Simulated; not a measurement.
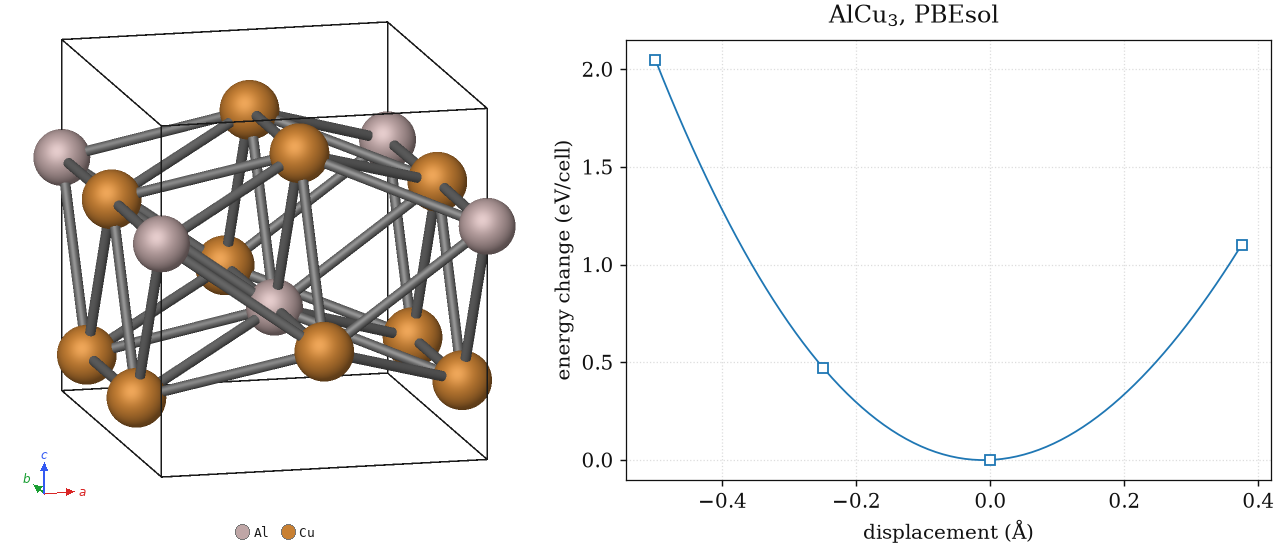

Plotted: energy change against displacement for AlCu₃, space group Pmmn (No. 59). The cell is drawn beside the plot.

The given structure:
```
CELL_PARAMETERS angstrom
4.17564 0.00000 0.00000
0.00000 5.11832 0.00000
0.00000 0.00000 4.47272
ATOMIC_POSITIONS crystal
Al 0.00000 0.00000 0.66423
Al 0.50000 0.50000 0.33577
Cu 0.00000 0.50000 0.66808
Cu 0.50000 0.00000 0.33192
Cu 0.00000 0.25102 0.16391
Cu 0.00000 0.74898 0.16391
Cu 0.50000 0.24898 0.83609
Cu 0.50000 0.75102 0.83609
```

How it was computed, with an electronic-structure code: all atoms of one element of a crystal moved along a line, all else fixed, by plane-wave density functional theory with PAW datasets, free energies less that of the undisturbed cell, pressure positive in compression; scalar-relativistic. Level: PBEsol, no spin polarisation.

wave cutoff 420 eV; k mesh 10×8×10; occupations Gaussian; smearing width 0.15 eV; k shift (0, 0, 0) (mesh steps); start relaxed; moved element Cu; direction (−0.5753, −0.7052, −0.4143) (Cartesian unit vector).

From this curve and the settings, what does the calculation give for the force along the direction (sum over moved atoms) and pressure at the same points?

The force along the direction (sum over moved atoms) falls from 9.0 eV/Å at displacement −0.500 Å to −6.2 eV/Å at 0.375 Å, and changes sign near 0.00 Å. The pressure goes from 9.937 GPa at displacement −0.500 Å to 5.520 GPa at 0.375 Å, not monotonically, with a low of −0.007 GPa at 0.000 Å.

```
displacement (Å)  force along the direction (sum over moved atoms) (eV/Å)  pressure (GPa)
          -0.500                                                      9.0           9.937
          -0.250                                                      3.9           2.425
           0.000                                                      0.0          -0.007
           0.375                                                     -6.2           5.520
```

Timing: 4 of the runs behind this (PBEsol single point; inputs of 8 atoms) took 34 s to 2.7 min of wall time each, on 2 threads of Intel Xeon Platinum 8375C (Ice Lake). Launch command: `dft run input.yaml --threads 2 --pin off --max-ram 5120MiB --backend cpu --events-out ev --progress --plain --runs-dir out`. The hosts were shared, so the times are rough. The program was a development build.
